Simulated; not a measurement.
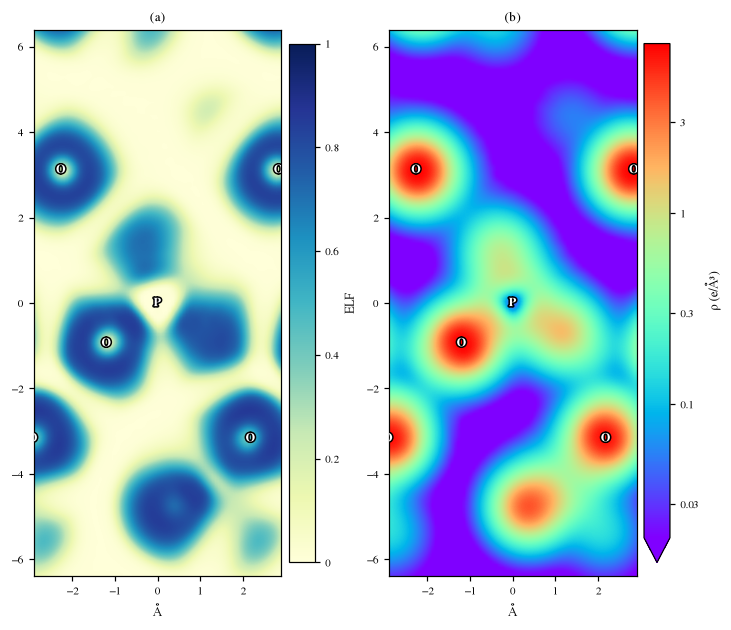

The picture shows: AlPO$_{4}$. (a) electron localisation function; (b) valence charge density (pseudo) on the (011) plane of the conventional cell.

Space group P6₄22; a cell that goes back to a database of computed crystals (as listed there, or changed since), not necessarily the ambient phase.

Computed with an electronic-structure code, DFT LDA, scalar-relativistic, plane waves, PAW.

```xyz
18
Lattice="5.0957 0.0000 0.0000 -2.5479 4.4130 0.0000 0.0000 0.0000 11.2257" Properties=species:S:1:pos:R:3 pbc="T T T"
Al    1.2739    2.2065    1.8710
Al   -1.2739    2.2065    9.3547
Al    2.5479    0.0000    5.6128
P     2.5479    0.0000    0.0000
P     1.2739    2.2065    7.4838
P    -1.2739    2.2065    3.7419
O     2.4682    2.5614    8.3546
O     2.6275    2.5614    2.8711
O     0.0797    1.8517    8.3546
O     1.6434    0.8569    0.8708
O     1.5638    0.9948    6.6129
O     3.5319    0.9948    4.6127
O    -0.0796    1.8517    2.8711
O    -0.9841    3.4182    4.6127
O     3.4523    0.8569   10.3549
O     0.9841    3.4182    6.6129
O     0.9045    3.5562    0.8708
O    -0.9044    3.5562   10.3549
```

> What does the map show?

- The section cuts through P and O sites.
- Atoms just off the plane (Al, 0.7 Å away, P, 0.7 Å away and O, 0.4 Å away) can leave unmarked features too.
- P–O (1.52 Å): the density is about 1.8 e/Å³ at the midpoint; the ELF peaks at about 0.85 between the atoms, as expected for a shared but strongly polarised pair.
- Between the atoms the lowest density in this plane is 0.007 e/Å³.
- The ELF also peaks beside O, away from the bonds: lone-pair regions.

Cost: the LDA cell relaxation behind this (18 atoms in its input) took 57 s of wall time on 4 threads of Arm Neoverse V1, with a peak memory of 0.73 GiB. Command: `dft run input.yaml --threads 4 --pin off --max-ram 10240MiB --backend cpu --events-out ev --progress --plain --runs-dir out`. The host was shared, so the time is rough. The program was a development build.
